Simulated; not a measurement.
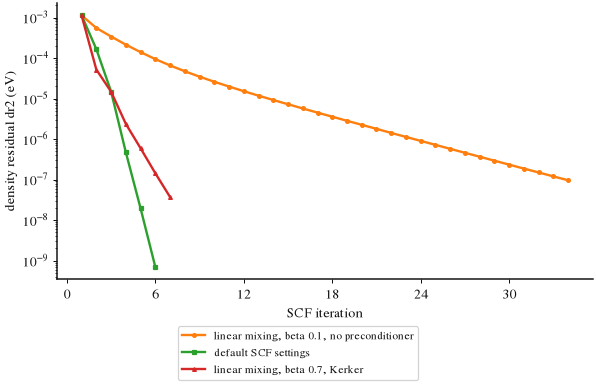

Several SCF runs on one cell, each with SCF settings of its own.
The run: Ti (Im-3m, 1 atom in the cell), by DFT, PBE, PAW, plane waves, scalar-relativistic; cutoff 420 eV, 11×11×11 k-mesh, Fermi–Dirac smearing of 0.05 eV.
All start from atomic densities corrected by a trained network.

Q: Which runs converged, and in how many iterations?

A: “default SCF settings” converged in 6 iterations. “linear mixing, beta 0.7, Kerker” converged in 7 iterations. “linear mixing, beta 0.1, no preconditioner” converged in 34 iterations.

The converged runs agree in energy within 1 meV per atom.

Timing: 3 timed runs behind this needed 0.41 to 0.82 s of wall time each, on 2 threads of Arm Neoverse V2. The hosts were shared, so the times are rough. The program was a development build.
